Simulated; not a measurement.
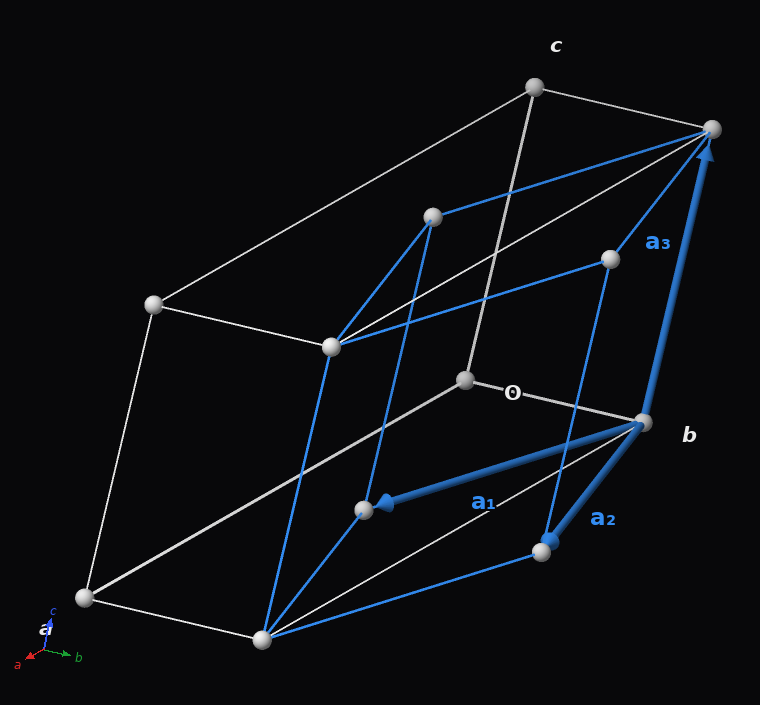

For SnGe, the end point of a relaxation with DFT PBE, scalar-relativistic, plane waves, PAW: the conventional cell (thin) and a primitive cell (coloured, vectors a₁, a₂, a₃, drawn from the corner at b), with the lattice points alone. The drawing is computed from the coordinates (standard cell, symmetry found to 0.002 Å).

a = 14.570 Å, b = 4.375 Å, c = 6.240 Å, α = 90.00°, β = 115.11°, γ = 90.00°.

Question: What is the centring, and how are the primitive vectors built?

Answer: C, C-centred monoclinic, with lattice points at (0, 0, 0), (1/2, 1/2, 0). a₁ = 1/2 a − 1/2 b; a₂ = 1/2 a + 1/2 b; a₃ = c.

Question: Give the primitive cell's size and content.

Answer: Edges 7.607, 7.607, 6.240 Å; angles 113.98°, 113.98°, 33.43°; volume 180.09 Å³, 1/2 of the conventional cell; 6 of its 12 atoms.

The PBE cell relaxation behind this (6 atoms in its input) took 6.6 min of wall time on one thread of Intel Xeon 6975P-C (Granite Rapids), with a peak memory of 1.2 GiB. The host was shared with other jobs. The program was a development build.
